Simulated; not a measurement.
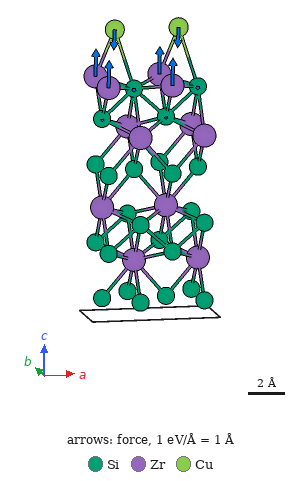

Starting geometry of a slab of composition Zr4CuSi8 (cut from the Cmcm phase) with the computed forces as blue arrows. Style: ball-and-stick. Shown: the 2 × 1 repeat of the cell, outlined in the plane, without the vacuum, slightly off an axis.

Case: Cu put at a bridge Zr-Si site. The slab is the (0 1 0) face of ZrSi2 with Cu on it. 6 atoms are held fixed.

The calculation used an electronic-structure code, DFT PBEsol, scalar-relativistic, plane waves, PAW. Set-up: plane-wave cutoff 420 eV; k-point mesh 8 × 8 × 1; occupations gaussian; smearing width 0.1 eV; no spin polarisation; dipole correction; atoms relaxed in a fixed cell; force threshold 0.03 eV/Å; at most 70 steps.

> What follows when this structure is relaxed?

It isn't relaxed: the largest force vector, on a Zr atom, is 1.62 eV/Å. The final displacements follow the starting forces only in part (cosine between the two patterns 0.45). The largest move is that of the Cu atom, 1.76 Å at 47° to the normal (−c side). By element the largest moves are Cu 1.76 Å, Si 0.19 Å, Zr 0.13 Å. The cell stays as it was. Some distances before and after: Cu–Zr 4.791 → 2.991 Å, Cu–Si 3.487 → 2.230 Å, Cu–Zr 4.034 → 2.978 Å, Si–Zr 3.090 → 2.941 Å. After 10 geometry steps the energy has fallen by 1.496 eV per cell of the calculation. Largest force component: 1.6 eV/Å at the start, 0.01 eV/Å at the end.

Limits of the set-up: the periodic images lie only 3.7 Å apart, so the values are limited by the cell's size.

The PBEsol relaxation behind this (13 atoms in its input) needed 13 min of wall time on one thread of Intel Xeon 6975P-C (Granite Rapids), with a peak memory of 1 GiB. Command: `dft run input.yaml --threads 1 --pin off --max-ram 2560MiB --backend cpu --events-out ev --progress --plain --runs-dir out`. The host was shared, and the program was a development build.
